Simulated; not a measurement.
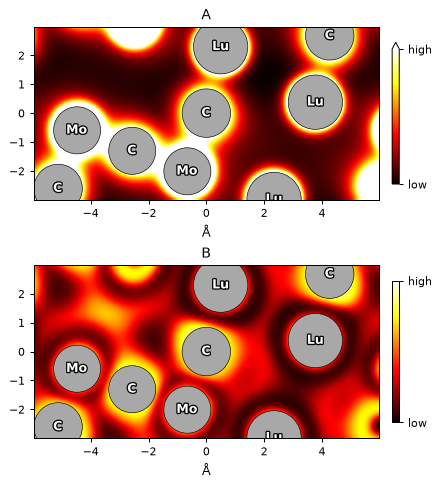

Lu$_{2}$Mo$_{2}$C$_{3}$: 2 fields on the (010) plane of the conventional cell, with unlabelled colour scales. Grey discs cover the atomic cores.

Space group C2/m; a structure from a database of computed crystals, not necessarily the ambient phase; computed without spin polarisation.

These are results of DFT PBE, scalar-relativistic, plane waves, PAW, not measurements.

```yaml
crystal:
  lattice:
    - [11.23700, 0.00000, -0.00327]
    - [0.00000, 3.33088, 0.00000]
    - [-1.84516, 0.00000, 5.28072]
  atoms:
    - { symbol: C, position: [0.26866, 0.00000, 0.24681] }
    - { symbol: C, position: [0.76866, 0.50000, 0.24681] }
    - { symbol: C, position: [0.23134, 0.50000, 0.75319] }
    - { symbol: C, position: [0.73134, 0.00000, 0.75319] }
    - { symbol: C, position: [0.00000, 0.00000, 0.00000] }
    - { symbol: C, position: [0.50000, 0.50000, 0.00000] }
    - { symbol: Lu, position: [0.11593, 0.50000, 0.31851] }
    - { symbol: Lu, position: [0.61593, 0.00000, 0.31851] }
    - { symbol: Lu, position: [0.38407, 0.00000, 0.68149] }
    - { symbol: Lu, position: [0.88407, 0.50000, 0.68149] }
    - { symbol: Mo, position: [0.35239, 0.50000, 0.13408] }
    - { symbol: Mo, position: [0.85239, 0.00000, 0.13408] }
    - { symbol: Mo, position: [0.14761, 0.00000, 0.86592] }
    - { symbol: Mo, position: [0.64761, 0.50000, 0.86592] }
```

Q: The panels show electron localisation function and valence pseudo-density in some order. Assign them.

A: Panel A: valence pseudo-density. Panel B: electron localisation function. From the grid: Mo–C (2.03 Å): the density is about 0.9 e/Å³ at the midpoint; the ELF peaks at about 0.80 in the valence shell of C, 0.6 Å from its nucleus, and is about 0.30 at the midpoint. Lu–C (2.35 Å): ρ at the midpoint is about 0.41 e/Å³; the ELF peaks at about 0.80 in the valence shell of C, 0.7 Å from its nucleus, and is about 0.15 at the midpoint: no localised pair shows between them.

Cost: the PBE cell relaxation behind this (7 atoms in its input) took 1.8 min of wall time on 8 threads of Arm Neoverse N1, with a peak memory of 1.1 GiB. The command was `dft run input.yaml --threads 8 --pin off --max-ram 14336MiB --backend cpu --events-out ev --progress --plain --runs-dir out`. The host was shared, so the time is rough. The program was a development build.
